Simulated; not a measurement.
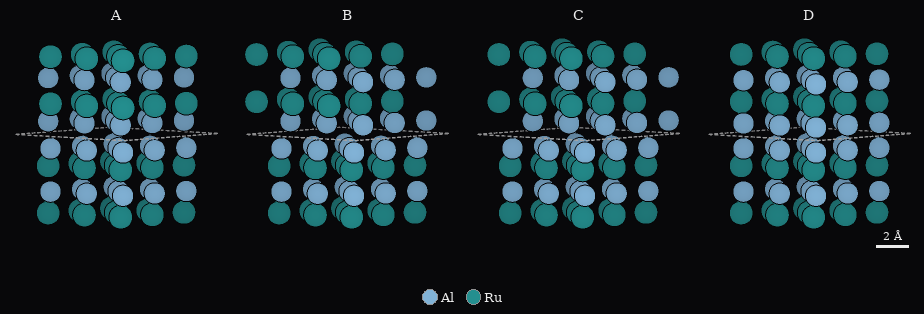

Frames of a one-coordinate scan of a crystal of Al₃Ru₂ (I4/mmm). Style: spheres-only. Shown: the layers on both sides of the dashed plane, from the side, nearly along that plane.

Method: DFT r2SCAN, scalar-relativistic, plane waves, PAW. Set-up: plane-wave cutoff 500 eV; k-point mesh 15 × 15 × 4; occupations gaussian; smearing width 0.15 eV; no spin polarisation. Energies (free energies at the smearing named) are counted from the relaxed crystal.

> Which coordinate changes from frame to frame?

The crystal above a cut along the (0 0 1) plane of the conventional cell (between a plane of Al below and one of Al above, 1.60 Å apart) is slid rigidly by fractions of an in-plane lattice vector 4.35 Å long (a generalised stacking fault). In the frames the slip is 0.00 (A), 0.167 (B), 0.333 (C), 0.50 (D). One cut stands in each cell, which starts 14.3 Å high; nothing is relaxed, and the dashed outline marks the cut. Their energies are 0 mJ/m², 2311 mJ/m², 10643 mJ/m², 17694 mJ/m².

Cost: 4 of the runs behind this (r2SCAN single point; inputs of 10 atoms) needed 37 s to 1.8 min of wall time each, on 2 threads of Arm Neoverse V2. The hosts were shared, so the times are rough. The program was a development build.
